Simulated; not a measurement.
**Single-point calculation, with input and output: GaGe$_{4}$Sb$_{15}$Te$_{16}$ (charge −1) (part 2 of 2)**

GaGe$_{4}$Sb$_{15}$Te$_{16}$ (defect cell, 36 atoms in the cell, total charge −1); DFT PBE, scalar-relativistic, plane waves, PAW, spin-polarised; cutoff 420 eV, 3×3×1 k-mesh, Gaussian smearing of 0.05 eV, collinear spins. The structure derives from a Materials Project entry.

### Output, continued
```
--- Forces (eV/Å), atoms counted from 1 ---
  atom   1  Ge     0.00068762    -0.00295899     0.00148456
  atom   2  Ge    -0.00249478     0.00276071     0.00197240
  atom   3  Ge     0.00307439     0.00067515    -0.02238872
  atom   4  Ge     0.00574643     0.00389629     0.00118618
  atom   5  Ga    -0.01070102    -0.00962818     0.10636274
  atom   6  Sb    -0.00609862    -0.00767334     0.05980720
  atom   7  Sb     0.00073590     0.01020835     0.06400645
  atom   8  Sb     0.00793165    -0.00652299     0.06325038
  atom   9  Sb     0.00818383    -0.00642383    -0.07384500
  atom  10  Sb    -0.00299162     0.01407922    -0.07860845
  atom  11  Sb     0.00438652     0.00265103    -0.06565245
  atom  12  Sb     0.00170780     0.00323301    -0.04216494
  atom  13  Sb    -0.00212978     0.00306970     0.06306145
  atom  14  Sb     0.00271763    -0.00269005     0.06491722
  atom  15  Sb     0.00138461    -0.00040628     0.06627393
  atom  16  Sb     0.00037203    -0.00076250     0.02407208
  atom  17  Sb     0.00168855     0.00047053    -0.08895763
  atom  18  Sb     0.00932942     0.00557473    -0.06634777
  atom  19  Sb     0.00426855    -0.00727738    -0.06694359
  atom  20  Sb    -0.00469099     0.00778309    -0.06726043
  atom  21  Te    -0.00103819    -0.00044316    -0.03116299
  atom  22  Te    -0.00185908    -0.00113623    -0.01520095
  atom  23  Te    -0.00057330    -0.00014106    -0.01618779
  atom  24  Te    -0.00192681     0.00035692    -0.01437393
  atom  25  Te    -0.00518540     0.00081842     0.03637551
  atom  26  Te    -0.00149745    -0.00493187     0.03647124
  atom  27  Te     0.00205716     0.00074685     0.03720598
  atom  28  Te    -0.00088235    -0.00114940     0.02173412
  atom  29  Te     0.00137791     0.01456733    -0.02149926
  atom  30  Te     0.01135719    -0.00595410    -0.02234611
  atom  31  Te    -0.00002740     0.00065284    -0.02189257
  atom  32  Te    -0.01175140    -0.00768308    -0.01906458
  atom  33  Te    -0.00342247     0.01007753     0.02236570
  atom  34  Te     0.00839746    -0.00706397     0.02330669
  atom  35  Te    -0.00435690    -0.00273558     0.01179041
  atom  36  Te    -0.01377725    -0.00603988     0.02825128
  max |Σ_I F_I| component: 1.62e-6 eV/Å
--- Band table (eV; the first three rows and the last of 10) ---
  k-point 0 ↑: bands = ["-28.1900", "-28.1898", "-28.1894", "-28.1891", "-28.1888", "-28.1885", "-28.1883", "-28.1878", "-28.1876", "-28.1874", ... 122 levels left out ..., "-20.0134", "-20.0134", "-20.0088", "-19.9987", "-19.9986", "-19.9899", "-19.9614", "-19.9612", "-19.8237", "-19.8210", "-19.8205", "-19.8071", "-19.8066", "-19.7898", "-19.7794", "-19.7789", "-19.7745", "-19.7709", "-19.7705", "-19.7700", "-19.7640", "-19.7527", "-19.7523", "-15.9451", "-15.9434", "-15.9432", "-15.9427", "-15.9425", "-15.9406",
      "-15.9378", "-15.9378", "-15.9376", "-15.9369", "-15.9368", "-15.9366", "-15.9353", "-15.9347", "-15.9345", "-15.9310", "-15.9310", "-15.9259", "-15.9259", "-15.9242", "-5.6122", "-5.6118", "-5.6018", "-5.5512", "-5.5512", "-4.0375", "-3.8213", "-3.2405", "-2.4639", "-2.4608", "-2.4419", "-2.4199", "-2.4155", "-2.4131", "-2.3994", "-2.2983", "-2.2967", "-2.2963", "-2.1969", "-2.1534", "-2.1528", "-2.1482", "-0.8650", "-0.8637", "-0.5716", "-0.5299",
      "-0.5288", "-0.4079", "-0.3069", "-0.3056", "-0.1927", "0.2708", "0.6912", "0.7013", "0.7018", "0.9287", "0.9630", "0.9638", "1.8275", "2.7051", "3.5290", "3.5336", "3.5338", "3.6443", "3.9996", "4.0003", "4.1339", "5.0693", "5.0698", "5.0987", "5.3078", "5.3359", "5.3360", "5.4744", "5.4755", "5.4945", "5.5201", "5.5212", "5.5584", "5.6082", "5.6468", "5.6477", "5.8898", "5.8901", "6.0523", "6.1304",
      "6.2360", "6.2367", "6.3384", "6.3398", "6.4207", "6.7294", "6.8514", "6.8969", "6.9032", "6.9097", "6.9173", "6.9188", "7.0998", "7.1018", "7.3143", "7.3151", "7.3351", "7.3361", "7.3625", "7.4357", "7.4360", "7.4363", "7.5562", "7.5569", "7.8677", "7.9449", "7.9462", "7.9924", "8.0948", "8.0971", "8.1359", "8.4185", "8.4229", "8.5268", "9.1404", "9.2581", "9.2604", "9.5497", "9.5764", "9.5769",
      "9.6878", "9.9073", "9.9095", "9.9552", "9.9560", "9.9617", "10.0562", "10.0565", "10.1347", "10.1890", "10.1902", "10.1939", "10.4765", "10.5093", "10.5100", "10.5210", "10.7597", "10.7679", "10.7683", "10.9590", "10.9619", "11.0380", "11.2356", "11.5051", "11.5070", "11.9998", "12.0012", "12.0022", "12.1279", "12.1306", "12.1311", "12.1796", "12.1816", "12.2588", "12.5638", "12.6211", "12.6227", "12.7859", "12.7874", "12.7944",
      "13.0318", "13.3020", "13.3025", "13.3044", "13.4464", "13.4503", "13.6729", "13.9934", "13.9943", "14.0030", "14.2213"]
  k-point 1 ↑: bands = ["-28.1899", "-28.1897", "-28.1894", "-28.1890", "-28.1888", "-28.1885", "-28.1883", "-28.1878", "-28.1875", "-28.1873", ... 122 levels left out ..., "-20.0136", "-20.0134", "-20.0089", "-19.9972", "-19.9957", "-19.9895", "-19.9609", "-19.9569", "-19.8231", "-19.8211", "-19.8209", "-19.8085", "-19.8060", "-19.7901", "-19.7798", "-19.7784", "-19.7759", "-19.7722", "-19.7702", "-19.7684", "-19.7631", "-19.7529", "-19.7526", "-15.9446", "-15.9433", "-15.9431", "-15.9428", "-15.9425", "-15.9411",
      "-15.9377", "-15.9376", "-15.9375", "-15.9370", "-15.9370", "-15.9366", "-15.9352", "-15.9349", "-15.9345", "-15.9311", "-15.9311", "-15.9259", "-15.9259", "-15.9242", "-5.6124", "-5.6119", "-5.6017", "-5.5512", "-5.5511", "-3.8013", "-3.5955", "-3.1417", "-3.0410", "-2.9799", "-2.6010", "-2.5849", "-2.5439", "-2.5101", "-2.4923", "-2.3079", "-2.2396", "-2.2337", "-2.0658", "-1.9893", "-1.9886", "-1.9681", "-1.3066", "-0.8613", "-0.4466", "-0.3623",
      "-0.3280", "-0.3250", "-0.2889", "-0.0331", "0.1587", "0.2860", "0.6312", "0.8198", "0.8242", "0.8243", "1.1333", "1.3149", "1.9223", "2.2223", "3.6924", "3.7480", "3.7895", "3.9225", "4.3175", "4.3405", "4.5114", "4.5620", "4.5694", "4.9509", "4.9640", "5.0257", "5.0282", "5.0498", "5.2195", "5.2514", "5.3581", "5.4030", "5.4626", "5.5815", "5.6256", "5.7000", "5.8241", "5.8507", "5.9252", "5.9463",
      "6.0464", "6.0975", "6.1469", "6.2655", "6.2896", "6.4140", "6.4533", "6.4941", "6.5575", "6.5970", "6.7004", "6.8974", "7.0007", "7.0400", "7.1169", "7.1908", "7.2026", "7.3606", "7.3681", "7.4503", "7.5678", "7.5762", "7.6264", "7.8136", "7.8474", "7.8899", "7.8969", "7.9737", "7.9808", "8.0101", "8.2289", "8.2392", "8.3896", "8.6539", "9.3841", "9.4819", "9.5861", "9.8695", "9.9236", "9.9307",
      "10.0088", "10.0713", "10.0817", "10.0912", "10.2352", "10.2665", "10.2862", "10.3328", "10.4847", "10.5822", "10.5906", "10.6221", "10.6867", "10.7344", "10.9737", "11.0444", "11.0758", "11.0833", "11.1944", "11.3747", "11.4674", "11.5137", "11.6600", "11.7465", "11.9188", "11.9347", "12.0644", "12.1272", "12.1578", "12.2060", "12.2993", "12.3434", "12.4590", "12.4919", "12.6450", "12.7070", "12.7253", "12.8138", "12.9778", "13.2083",
      "13.2247", "13.2627", "13.3475", "13.3877", "13.5351", "13.6604", "13.6731", "13.7214", "13.8294", "14.0763", "14.1487"]
  k-point 2 ↑: bands = ["-28.1899", "-28.1898", "-28.1893", "-28.1890", "-28.1887", "-28.1885", "-28.1883", "-28.1878", "-28.1874", "-28.1873", ... 122 levels left out ..., "-20.0139", "-20.0132", "-20.0089", "-19.9972", "-19.9957", "-19.9896", "-19.9607", "-19.9571", "-19.8231", "-19.8214", "-19.8206", "-19.8083", "-19.8062", "-19.7901", "-19.7796", "-19.7787", "-19.7758", "-19.7722", "-19.7700", "-19.7685", "-19.7631", "-19.7532", "-19.7524", "-15.9446", "-15.9433", "-15.9430", "-15.9427", "-15.9425", "-15.9412",
      "-15.9378", "-15.9376", "-15.9375", "-15.9371", "-15.9368", "-15.9368", "-15.9352", "-15.9347", "-15.9346", "-15.9312", "-15.9311", "-15.9259", "-15.9259", "-15.9242", "-5.6122", "-5.6120", "-5.6017", "-5.5512", "-5.5511", "-3.8013", "-3.5956", "-3.1420", "-3.0409", "-2.9804", "-2.6003", "-2.5844", "-2.5441", "-2.5102", "-2.4916", "-2.3080", "-2.2395", "-2.2335", "-2.0659", "-1.9891", "-1.9887", "-1.9683", "-1.3062", "-0.8619", "-0.4465", "-0.3630",
      "-0.3282", "-0.3262", "-0.2889", "-0.0321", "0.1597", "0.2861", "0.6313", "0.8193", "0.8241", "0.8244", "1.1317", "1.3152", "1.9226", "2.2226", "3.6925", "3.7480", "3.7893", "3.9226", "4.3180", "4.3411", "4.5119", "4.5616", "4.5695", "4.9512", "4.9644", "5.0253", "5.0275", "5.0496", "5.2193", "5.2514", "5.3590", "5.4039", "5.4638", "5.5811", "5.6259", "5.7007", "5.8249", "5.8501", "5.9248", "5.9469",
      "6.0467", "6.0982", "6.1474", "6.2647", "6.2898", "6.4134", "6.4525", "6.4948", "6.5572", "6.5968", "6.7008", "6.8975", "7.0003", "7.0395", "7.1167", "7.1896", "7.2009", "7.3612", "7.3683", "7.4507", "7.5682", "7.5757", "7.6259", "7.8148", "7.8481", "7.8894", "7.8958", "7.9729", "7.9803", "8.0108", "8.2291", "8.2371", "8.3906", "8.6534", "9.3837", "9.4812", "9.5873", "9.8700", "9.9244", "9.9313",
      "10.0075", "10.0711", "10.0828", "10.0909", "10.2363", "10.2651", "10.2853", "10.3341", "10.4851", "10.5822", "10.5892", "10.6223", "10.6862", "10.7332", "10.9714", "11.0429", "11.0756", "11.0849", "11.1939", "11.3750", "11.4686", "11.5141", "11.6593", "11.7472", "11.9169", "11.9350", "12.0638", "12.1274", "12.1576", "12.2068", "12.3000", "12.3434", "12.4586", "12.4933", "12.6428", "12.7063", "12.7252", "12.8148", "12.9781", "13.2098",
      "13.2252", "13.2644", "13.3489", "13.3892", "13.5350", "13.6633", "13.6738", "13.7227", "13.8291", "14.0731", "14.1492"]
  k-point 4 ↓: bands = ["-28.1899", "-28.1897", "-28.1893", "-28.1891", "-28.1887", "-28.1886", "-28.1883", "-28.1878", "-28.1875", "-28.1872", ... 122 levels left out ..., "-20.0137", "-20.0133", "-20.0089", "-19.9972", "-19.9957", "-19.9895", "-19.9609", "-19.9569", "-19.8231", "-19.8214", "-19.8205", "-19.8081", "-19.8064", "-19.7901", "-19.7794", "-19.7789", "-19.7758", "-19.7723", "-19.7699", "-19.7686", "-19.7631", "-19.7533", "-19.7523", "-15.9446", "-15.9432", "-15.9431", "-15.9427", "-15.9425", "-15.9411",
      "-15.9377", "-15.9376", "-15.9375", "-15.9370", "-15.9370", "-15.9366", "-15.9352", "-15.9349", "-15.9345", "-15.9312", "-15.9311", "-15.9259", "-15.9259", "-15.9242", "-5.6124", "-5.6119", "-5.6017", "-5.5512", "-5.5511", "-3.8013", "-3.5955", "-3.1417", "-3.0412", "-2.9797", "-2.6011", "-2.5847", "-2.5437", "-2.5103", "-2.4920", "-2.3079", "-2.2398", "-2.2335", "-2.0656", "-1.9895", "-1.9887", "-1.9681", "-1.3066", "-0.8609", "-0.4467", "-0.3624",
      "-0.3278", "-0.3251", "-0.2889", "-0.0329", "0.1587", "0.2860", "0.6312", "0.8199", "0.8240", "0.8243", "1.1331", "1.3147", "1.9224", "2.2222", "3.6923", "3.7481", "3.7896", "3.9224", "4.3176", "4.3407", "4.5114", "4.5619", "4.5697", "4.9507", "4.9641", "5.0256", "5.0280", "5.0498", "5.2197", "5.2516", "5.3583", "5.4027", "5.4631", "5.5816", "5.6258", "5.6999", "5.8243", "5.8508", "5.9249", "5.9463",
      "6.0461", "6.0977", "6.1470", "6.2656", "6.2898", "6.4136", "6.4536", "6.4941", "6.5575", "6.5974", "6.7001", "6.8975", "7.0005", "7.0400", "7.1172", "7.1908", "7.2022", "7.3604", "7.3681", "7.4506", "7.5677", "7.5761", "7.6263", "7.8137", "7.8477", "7.8905", "7.8969", "7.9734", "7.9810", "8.0099", "8.2291", "8.2385", "8.3894", "8.6536", "9.3843", "9.4819", "9.5865", "9.8699", "9.9236", "9.9302",
      "10.0089", "10.0713", "10.0821", "10.0909", "10.2352", "10.2666", "10.2859", "10.3328", "10.4847", "10.5827", "10.5904", "10.6221", "10.6869", "10.7344", "10.9729", "11.0439", "11.0763", "11.0833", "11.1944", "11.3743", "11.4678", "11.5139", "11.6598", "11.7467", "11.9174", "11.9351", "12.0639", "12.1270", "12.1580", "12.2068", "12.2994", "12.3436", "12.4589", "12.4917", "12.6440", "12.7072", "12.7264", "12.8142", "12.9774", "13.2080",
      "13.2249", "13.2633", "13.3474", "13.3880", "13.5350", "13.6618", "13.6738", "13.7222", "13.8292", "14.0746", "14.1485"]
--- Löwdin populations: 36 sites ---
  site symbol       q [e]    m [muB]
     0     Ge     14.1050     0.0000
     1     Ge     14.1051     0.0000
     2     Ge     14.1082     0.0000
     3     Ge     14.1051     0.0000
     4     Ga     13.4192     0.0000
     5     Sb     14.9800     0.0000
     6     Sb     14.9800     0.0000
     7     Sb     14.9799     0.0000
     8     Sb     14.9680     0.0000
     9     Sb     14.9679     0.0000
    10     Sb     14.9687     0.0000
    11     Sb     15.0019     0.0000
    12     Sb     14.7700     0.0000
    13     Sb     14.7700     0.0000
    14     Sb     14.7701     0.0000
    15     Sb     14.7914     0.0000
    16     Sb     14.7697     0.0000
    17     Sb     14.7846     0.0000
    18     Sb     14.7843     0.0000
    19     Sb     14.7846     0.0000
    20     Te     16.0555     0.0000
    21     Te     16.0465     0.0000
    22     Te     16.0467     0.0000
    23     Te     16.0469     0.0000
    24     Te     16.0483     0.0000
    25     Te     16.0483     0.0000
    26     Te     16.0483     0.0000
    27     Te     16.0433     0.0000
    28     Te     16.0395    -0.0000
    29     Te     16.0396    -0.0000
    30     Te     16.0746    -0.0000
    31     Te     16.0398    -0.0000
    32     Te     16.0585     0.0000
    33     Te     16.0586     0.0000
    34     Te     16.0438    -0.0000
    35     Te     16.0584     0.0000
  spilling = 0.002340 (of n_electrons = 551.000000)
--- Bader charges: 36 sites ---
  site symbol  charge [e]  shift [e]    m [muB]
     0     Ge      0.3782     0.0000     0.0000
     1     Ge      0.3781     0.0000     0.0000
     2     Ge      0.3737     0.0000     0.0000
     3     Ge      0.3781     0.0000     0.0000
     4     Ga      0.1806     0.0000     0.0001
     5     Sb      0.0259     0.0000     0.0000
     6     Sb      0.0256     0.0000     0.0000
     7     Sb      0.0258     0.0000     0.0000
     8     Sb     -0.0853     0.0000     0.0000
     9     Sb     -0.0857     0.0000     0.0000
    10     Sb     -0.0852     0.0000     0.0000
    11     Sb      0.0143     0.0000     0.0000
    12     Sb      0.4850     0.0000     0.0000
    13     Sb      0.4850     0.0000     0.0000
    14     Sb      0.4849     0.0000     0.0000
    15     Sb      0.4632     0.0000     0.0000
    16     Sb      0.4845     0.0000     0.0000
    17     Sb      0.4678     0.0000     0.0000
    18     Sb      0.4682     0.0000     0.0000
    19     Sb      0.4678     0.0000     0.0000
    20     Te     -0.4530     0.0000     0.0000
    21     Te     -0.4467     0.0000     0.0000
    22     Te     -0.4468     0.0000     0.0000
    23     Te     -0.4469     0.0000     0.0000
    24     Te     -0.4512     0.0000     0.0000
    25     Te     -0.4512     0.0000     0.0000
    26     Te     -0.4512     0.0000     0.0000
    27     Te     -0.4455     0.0000     0.0000
    28     Te     -0.3536     0.0000     0.0000
    29     Te     -0.3538     0.0000     0.0000
    30     Te     -0.3523     0.0000     0.0000
    31     Te     -0.3540     0.0000     0.0000
    32     Te     -0.3397     0.0000     0.0000
    33     Te     -0.3398     0.0000     0.0000
    34     Te     -0.3052     0.0000     0.0000
    35     Te     -0.3398     0.0000     0.0000
  estimated error of the sums over rays = 4.1e-4 e
```

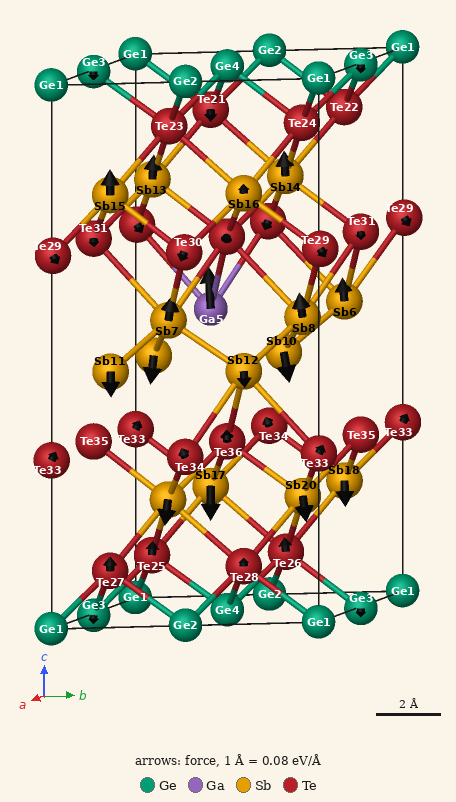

**Figure 1.** Forces on the atoms as black arrows (ball-and-stick view of the cell of the calculation, seen slightly off an axis; atoms are numbered from 1 in the order of the input); the smallest are left out. The largest act on Ga5 (0.11 eV/Å); Sb17 (0.09 eV/Å); Sb10 (0.08 eV/Å); Sb9 (0.07 eV/Å), among others. The geometry is not a stationary point of this energy.

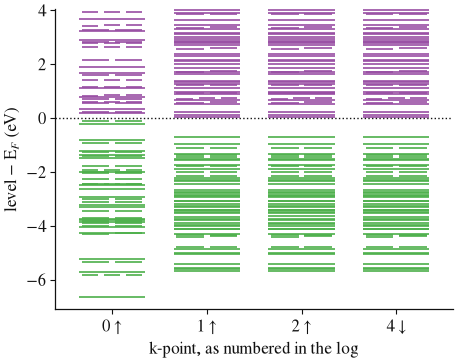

**Figure 2.** Kohn–Sham levels near the Fermi level (dotted) at the few k-points that the log prints; levels within 0.02 eV of each other stand side by side. The system is metallic on the full mesh.

Time and hardware: the run behind this (36 atoms in its input) took 3.3 min on 8 threads of Arm Neoverse V2, with a peak memory of 12 GiB. Command: `dft run input.yaml --threads 8 --pin off --max-ram 16384MiB --backend cpu --events-out ev --progress --plain --runs-dir out`. The host was shared, and the program was a development build.
